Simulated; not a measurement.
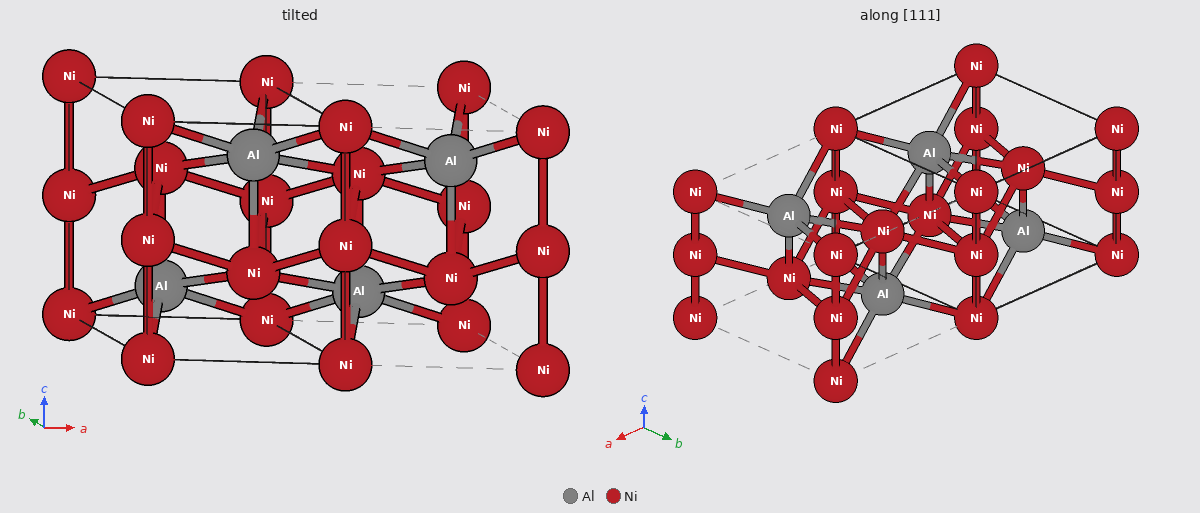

Structure drawing (ball-and-stick), viewed slightly off an axis and along [111]. The solid frame is a single conventional unit cell within a 2×1×1 block.

The solid is AlNi₂. The space group is P-3m1 (No. 164); the lattice is primitive hexagonal. Atoms per cell: 6 (2 Al, 4 Ni). Numbers of contacts at bonding distance: Al 8 and Ni 8.

The structure was taken from a structure listed in the Materials Project. Earlier steps of the study may have refined or changed the cell and positions. It went into a calculation with the program.

Cost: the r2SCAN single point behind this needed 2.3 min of wall time on one thread of Intel Xeon at 2.5 GHz (Skylake/Cascade Lake). Shared host; development build.
